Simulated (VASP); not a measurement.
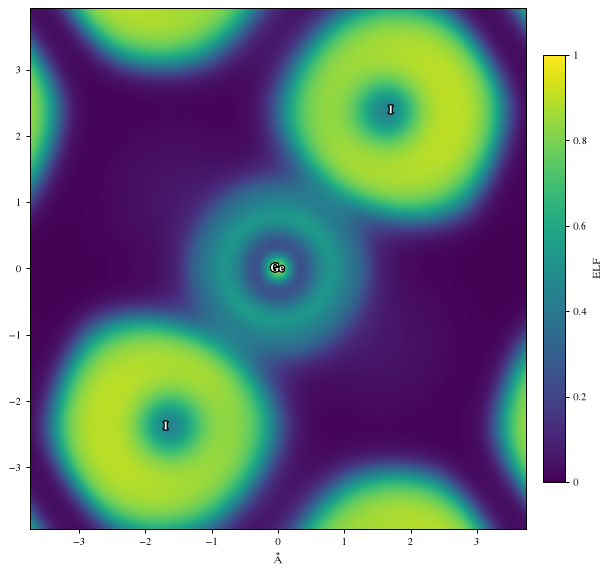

GeI2. Electron localisation function on the (110) plane of the conventional cell.

Space group P-3m1; not relaxed (largest force 0.5 eV/Å); computed pressure about 6 GPa in this cell.

The calculation used Kohn-Sham DFT of a periodic cell, RPBE, VASP PAW PBE potentials, recommended (VASP 6.6.1).

In a PAW calculation such maps are meaningful between the atoms, not at the nuclei.

```xyz
3
Lattice="4.1300 0.0000 0.0000 -2.0650 3.5767 0.0000 0.0000 0.0000 6.7900" Properties=species:S:1:pos:R:3 pbc="T T T"
Ge    0.0000    0.0000    0.0000
I     0.0000    2.3845    1.6975
I     2.0650    1.1922    5.0925
```

What does the map show?

Answer. The section cuts through Ge and I sites. Ge–I (2.93 Å): the ELF is about 0.55 at the midpoint and 0.45 at its lowest between the atoms. The ELF also peaks beside I, away from the bonds: lone-pair regions.

Timing: the RPBE single point behind this (3 atoms in its input) took 25 s of wall time on one MPI rank of AMD EPYC 7R13 (Zen 3). Launch command: `mpirun -np 1 vasp_std > vasp.out`. The host was shared, so the time is rough.
